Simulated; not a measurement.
System: AlGaN₂, space group P-4m2 (No. 115).

Starting cell:
```
CELL_PARAMETERS angstrom
3.11529 0.00000 0.00000
0.00000 3.11529 0.00000
0.00000 0.00000 8.76866
ATOMIC_POSITIONS crystal
Al 0.50000 0.50000 0.25000
Al 0.50000 0.50000 0.75000
Ga 0.00000 0.00000 0.00000
Ga 0.00000 0.00000 0.50000
N 0.50000 0.00000 0.37003
N 0.50000 0.00000 0.87003
N 0.00000 0.50000 0.12997
N 0.00000 0.50000 0.62997
```

Displacement pattern for amplitude 1 (x, y, z for each atom, in the order of the cell):
```json
{"atom": "Al1", "x": "0.00", "y": "0.00", "z": "0.00"}
{"atom": "Al2", "x": "0.00", "y": "0.00", "z": "0.00"}
{"atom": "Ga3", "x": "0.00", "y": "0.00", "z": "0.22"}
{"atom": "Ga4", "x": "0.00", "y": "0.00", "z": "-0.22"}
{"atom": "N5", "x": "0.00", "y": "0.00", "z": "1.00"}
{"atom": "N6", "x": "0.00", "y": "0.00", "z": "-1.00"}
{"atom": "N7", "x": "0.00", "y": "0.00", "z": "-1.00"}
{"atom": "N8", "x": "0.00", "y": "0.00", "z": "1.00"}
```

Computed with an electronic-structure code: a normal mode of the cell frozen into a crystal at growing amplitude, by plane-wave density functional theory with PAW datasets, free energies less that of the undisturbed cell, pressure positive in compression; scalar-relativistic. Level: LDA, no spin polarisation.

wave cutoff 420 eV; k mesh 8×8×4; occupations Gaussian; smearing width 0.05 eV; k shift (0, 0, 0) (mesh steps); start relaxed.

The points at mode amplitude −0.225, −0.075, 0.15 and 0.3 follow from computed ones by symmetry.

Describe the result: the energy change, force along the mode, pressure and gap on the k mesh against mode amplitude. The mode amplitude takes the values −0.3000, −0.2250, −0.1500, −0.0750, 0.0000, 0.0375, 0.0750, 0.1125, 0.1500, 0.1875, 0.2250, 0.2625, 0.3000 Å.

The energy rises on both sides of the starting structure, which is therefore the lowest of these points. The energy change is 5278.7 meV/cell at mode amplitude −0.3000 Å and 5278.7 meV/cell at 0.3000 Å; the lowest computed point is at mode amplitude 0.0000 Å (0.0 meV/cell), and no other minimum shows. The force along the mode falls from 32.6 eV/Å at mode amplitude −0.3000 Å to −32.6 eV/Å at 0.3000 Å, and changes sign near 0.000 Å. The pressure goes from 15.9 GPa at mode amplitude −0.3000 Å to 15.9 GPa at 0.3000 Å, not monotonically, with a low of 0.0 GPa at 0.0000 Å.

```tsv
mode amplitude, largest move (Å)	energy change (meV/cell)	force along the mode (eV/Å)	pressure (GPa)	gap on the k mesh (eV)
-0.3000	5278.7	32.6	15.9	0.243
-0.2250	3062.2	26.2	9.2	1.083
-0.1500	1388.4	18.2	4.1	1.948
-0.0750	351.0	9.3	1.0	2.708
0.0000	0.0	0.0	0.0	3.055
0.0375	88.0	-4.7	0.3	2.960
0.0750	351.0	-9.3	1.0	2.708
0.1125	786.1	-13.9	2.3	2.356
0.1500	1388.4	-18.2	4.1	1.948
0.1875	2150.4	-22.4	6.4	1.516
0.2250	3062.2	-26.2	9.2	1.083
0.2625	4110.6	-29.6	12.4	0.659
0.3000	5278.7	-32.6	15.9	0.243
```

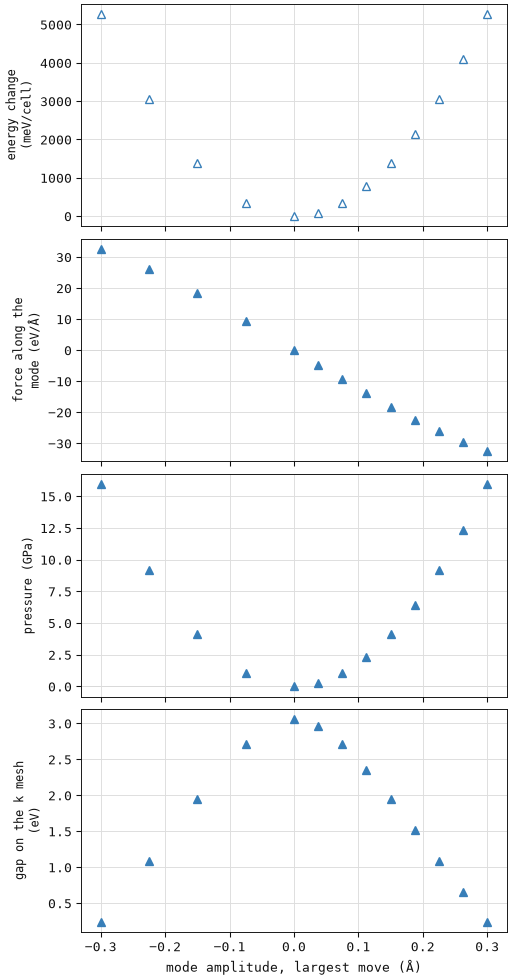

Run times: 9 of the runs behind this (LDA single point; inputs of 8 atoms) needed 6 to 9.4 s of wall time each (median 6.1 s), on 2 threads of Arm Neoverse N1 or Arm Neoverse V2. Launch command: `dft run input.yaml --threads 2 --pin off --max-ram 5120MiB --backend cpu --events-out ev --progress --plain --runs-dir out`. The hosts were shared with other jobs. The program was a development build.
